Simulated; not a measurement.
ZrB

The calculation's input:

```
crystal:
  lattice:
    - [0.0, -2.4515843352, -2.4515843352]
    - [2.4515843352, 0.0, -2.4515843352]
    - [2.4515843352, -2.4515843352, 0.0]
  atoms:
    - { symbol: Zr, position: [0.0, 0.0, 0.0] }
    - { symbol: B, position: [0.5, 0.5, 0.5] }
basis:
  ecutwfc: 420
kpoints:
  mp_grid: { grid: [14, 14, 14] }
hamiltonian:
  xc: pbe
scf:
  occupations: { method: gaussian, width: 0.1 }
output:
  forces: true
  stress: true
  eigenvalues: true
  write_density: true
  write_potential: true
  elf: true
  volumetric_format: npy
relax:
  adjacent_minimum: "off"
  f_tol: 0.005
  max_steps: 80
  cell: { stress_tol: 0.05 }
```

Command:

```sh
dft run input.yaml --threads 2 --pin off --max-ram 5120MiB --backend cpu --events-out ev --progress --plain --runs-dir out
```

Below, planes, directions and counts refer to the conventional cell (a = 4.90 Å, b = 4.90 Å, c = 4.90 Å, α = 90.00°, β = 90.00°, γ = 90.00°).

Space group Fm-3m; computed without spin polarisation.

Theory: DFT PBE, scalar-relativistic, plane waves, PAW.

### What will maps of the valence pseudo-density and electron localisation function show?

Zr–B (2.45 Å): ρ at the midpoint is about 0.37 e/Å³; the ELF peaks at about 0.75 in the valence shell of B, 0.8 Å from its nucleus, and is about 0.25 at the midpoint.

### Does the calculation make it a metal, or give it a gap?

It has no gap at the Fermi level in this calculation.

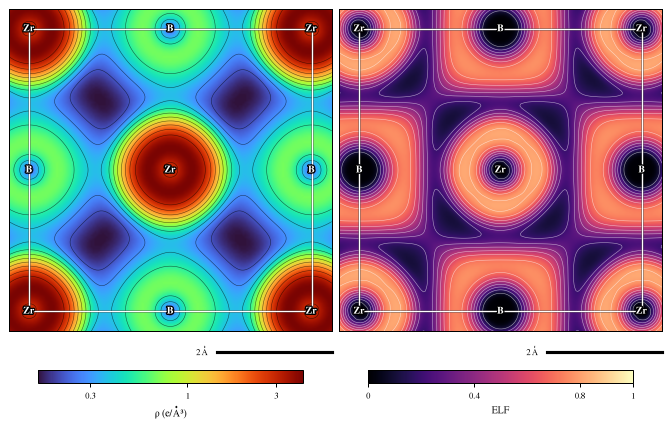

Computed valence pseudo-density and electron localisation function on the (100) plane of the conventional cell, in this order. 

In a PAW calculation such maps are meaningful between the atoms, not at the nuclei.

Run time: a run of the PBE cell relaxation behind this (2 atoms in its input) needed 6 s on 2 threads of Intel Xeon Platinum 8488C (Sapphire Rapids), with a peak memory of 0.38 GiB. The host was shared with other jobs. The program was a development build.
